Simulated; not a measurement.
The coordinates of a crystal:

```xyz
12
Lattice="2.4312 0.0000 0.0000 -1.2156 2.1055 0.0000 0.0000 0.0000 21.7003" Properties=species:S:1:pos:R:3 pbc="T T T"
C     1.2156    0.7018    5.4731
C     0.0000    0.0000    5.4730
C     1.2156    0.7018    1.7604
C     0.0000    0.0000    1.7604
C     0.0000    1.4036   12.7065
C     1.2156    0.7018   12.7064
C     0.0000    1.4036    8.9939
C     1.2156    0.7018    8.9938
C     0.0000    0.0000   19.9399
C     0.0000    1.4036   19.9398
C     0.0000    0.0000   16.2273
C     0.0000    1.4036   16.2272
```

Give a crystallographic description of this input.

Answer. The element is carbon. The symmetry is that of R-3m (No. 166), on a rhombohedral (trigonal R) lattice. The cell holds twelve atoms. The coordination shell of C holds three C in a trigonal planar arrangement at 1.40 Å. The contacts within bonding distance build C layers parallel to (001).

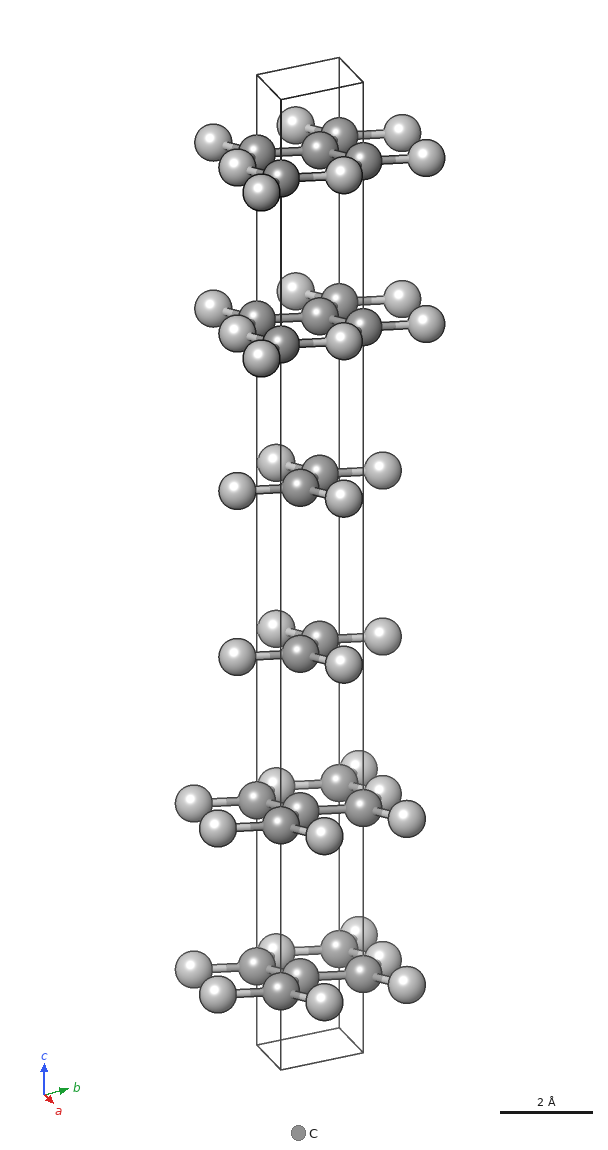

Crystal structure, ball-and-stick style, seen slightly off an axis. One conventional unit cell is outlined, and atoms on its boundary appear in each equivalent place. Atoms of adjacent cells appear where they bond to atoms in the box, in fainter colours. Colours: carbon grey.

The cell started as a structure listed in the Materials Project. It was relaxed with DFT r2SCAN, scalar-relativistic, plane waves, PAW under a constraint or pressure on the cell, so some stress remains.

At this level of theory the cell isn't at rest (compressed, at 8 GPa), so its distances can differ from those at equilibrium, the more so the softer the solid.

Time and hardware: the r2SCAN cell relaxation behind this (12 atoms in its input) took 4.5 min on one thread of Arm Neoverse V1, with a peak memory of 0.73 GiB. The command was `dft run input.yaml --threads 1 --pin off --max-ram 2560MiB --backend cpu --events-out ev --progress --plain --runs-dir out`. The host was shared, and the program was a development build.
